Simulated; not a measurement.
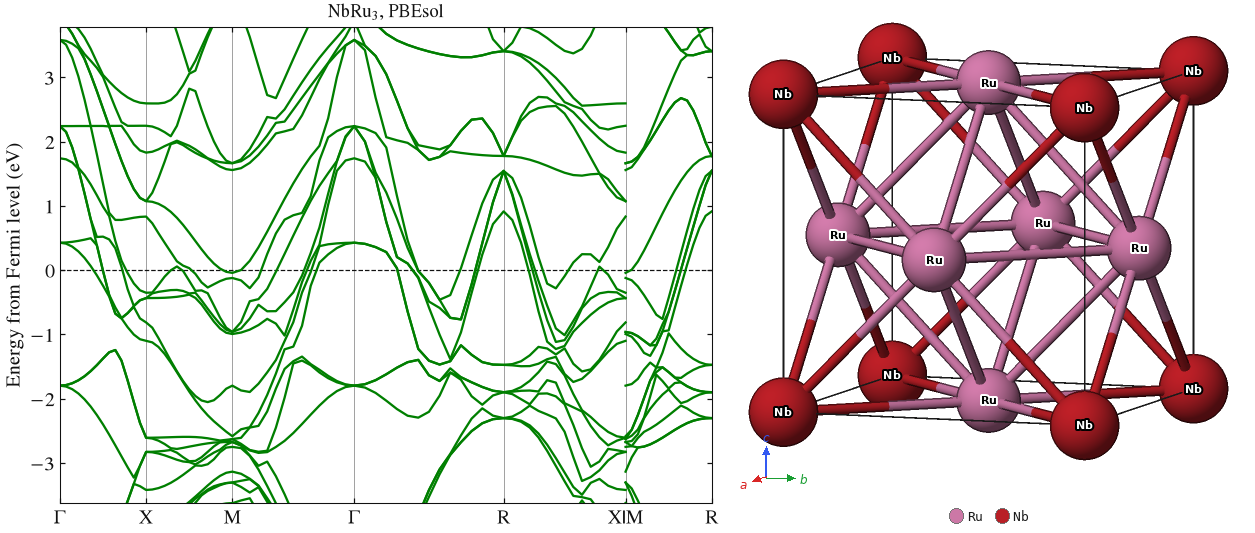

What does this figure show?

Band structure of NbRu₃, space group Pm-3m (No. 221), 4 atoms in the cell (cubic a = 3.885 Å), beside the structure. Computed with an electronic-structure code: PBEsol, built-in PAW, no spin polarisation, no spin-orbit coupling, 7×7×7 k mesh, 420 eV cutoff, Fermi-Dirac smearing of 0.05 eV. Energies are counted from the Fermi level.

A metal: bands cross the Fermi level along this path. At Γ the nearest levels lie 1.80 eV below and 0.43 eV above the Fermi level.

The PAW data sets were made with another functional. The cell is at −7 GPa in this functional. The cell comes from a database of computed structures, and whether it is the stable form of this composition wasn't checked. Bands are joined in order of energy, so crossings between the computed points show as kinks or gaps.

The PBEsol band structure behind this (4 atoms in its input) took 6.1 s of wall time on 2 threads of Arm Neoverse V2, with a peak memory of 0.38 GiB. The host was shared with other jobs. The program was a development build.
